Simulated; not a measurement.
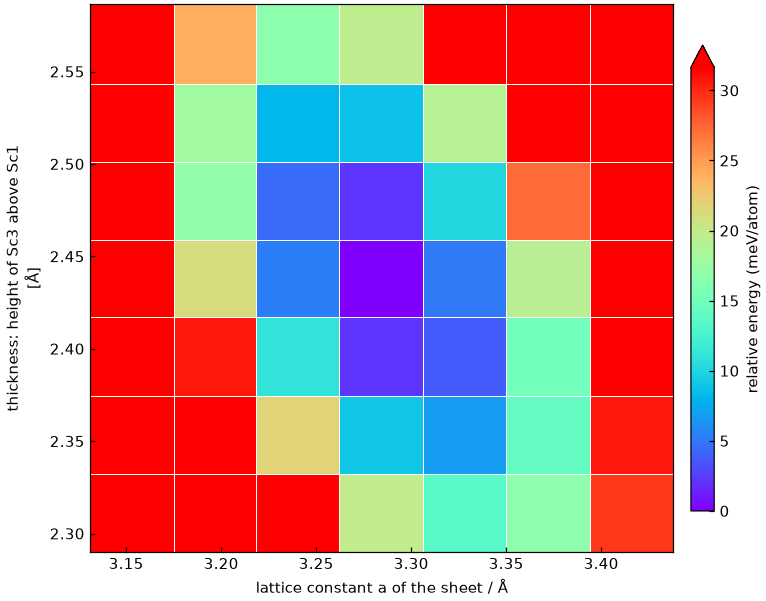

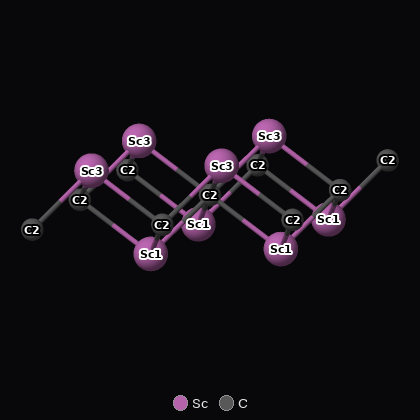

Energy landscape of a two-dimensional sheet of Sc₂C (3 atoms in the cell). The lattice constant and the thickness of a sheet are varied, nothing relaxed. First axis: lattice constant a of the sheet (both vectors scaled alike). Second axis: thickness: height of Sc3 above Sc1, all heights scaled alike. Grid: 7 × 7 points. Points are written as (first, second). Energies: meV/atom, counted from the lowest grid point. Computed with DFT PBE+D3(BJ), scalar-relativistic, plane waves, PAW. Settings: cutoff 420 eV, k-mesh 15×15×1, gaussian smearing 0.1 eV, no spin polarisation.

Drawn: one coloured cell a grid point, one colour for all values above the top of the scale. The second picture is the structure at the lowest point.

Q: Summarise what can be read from the map.

A: The lowest grid point is at (3.284 Å, 2.438 Å). No other kind of well shows on this grid. The highest grid point, (3.153 Å, 2.311 Å), lies 107 meV/atom above the lowest. Round the minimum the valley is somewhat tilted: raising the first coordinate shifts the best value of the second coordinate downwards (coupling k₁₂/√(k₁₁k₂₂) about 0.5).

The whole map (49 points run) took 2.7 min on 1 thread of AMD EPYC 9R45 96-Core Processor (Zen 5), with other jobs on the host.
